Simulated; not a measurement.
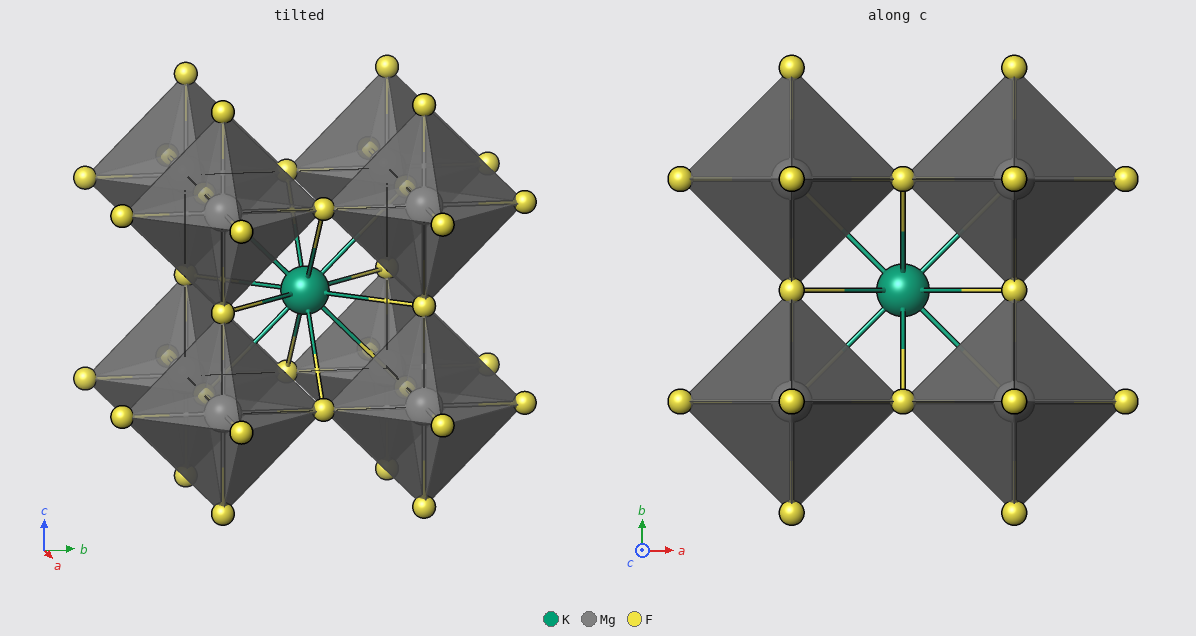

Structure drawing (polyhedral), viewed slightly off an axis and along the c axis. One conventional unit cell is framed, with atoms on its boundary repeated. A few atoms beyond the faces are included. Cell: a = 4.00 Å, b = 4.00 Å, c = 4.00 Å, α = 90.00°, β = 90.00°, γ = 90.00°.

The model is a structure as deposited in the Crystallography Open Database, scaled to 101.1 % of the listed volume; its atoms and cell weren't optimised. It was the input of a calculation with the program.

### What is this?

Formula: KMgF₃. Space group Pm-3m (No. 221), lattice primitive cubic. The structure type is cubic perovskite. There are 5 atoms in the cell: 1 K, 1 Mg, 3 F. The polyhedra are MgF6 octahedra; they share corners. Around each K lie twelve F in a cuboctahedral arrangement at about 2.8 Å. About every Mg there are six F in an octahedral arrangement at about 2.0 Å. The coordination shell of F holds four K and two Mg in a distorted octahedral arrangement (about 2.8 Å to K, 2.0 Å to Mg).

Electronic-structure method: unnamed code, DFT, PAW plane waves, LDA. Parameters: a basis cut at 420 eV, a 7×7×7 k-point mesh, cold smearing of 0.017 eV, no spin polarisation.

### Is it conducting or gapped at this level?

An insulator at this level, with a gap of 6.94 eV on the k-mesh.

### How are the electrons shared out in a Bader analysis?

K +0.86 e; Mg +1.76 e; F -0.87 e.

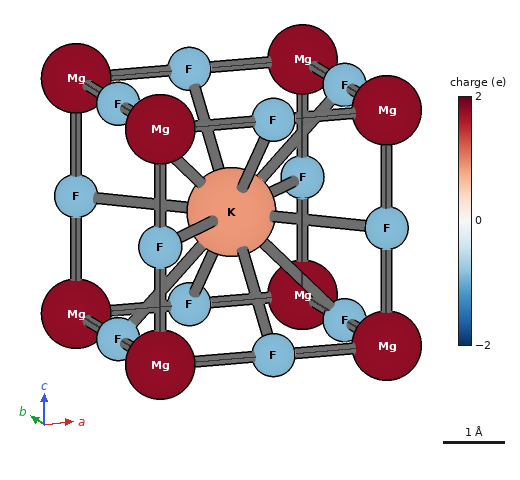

The atoms coloured by those charges. The run's cell of 5 atoms is drawn.

### Does the calculation find this structure at rest?

No. All forces vanish to within 0.01 eV/Å. The pressure is -5.1 GPa, so the cell would contract.

Timing: the run behind this (5 atoms in its input) needed 27 s on one thread (processor not recorded). Command: `dft run input.yaml --threads 1 --pin off --max-ram 2560MiB --backend cpu --events-out ev --progress --plain --runs-dir out`. The program was a development build.
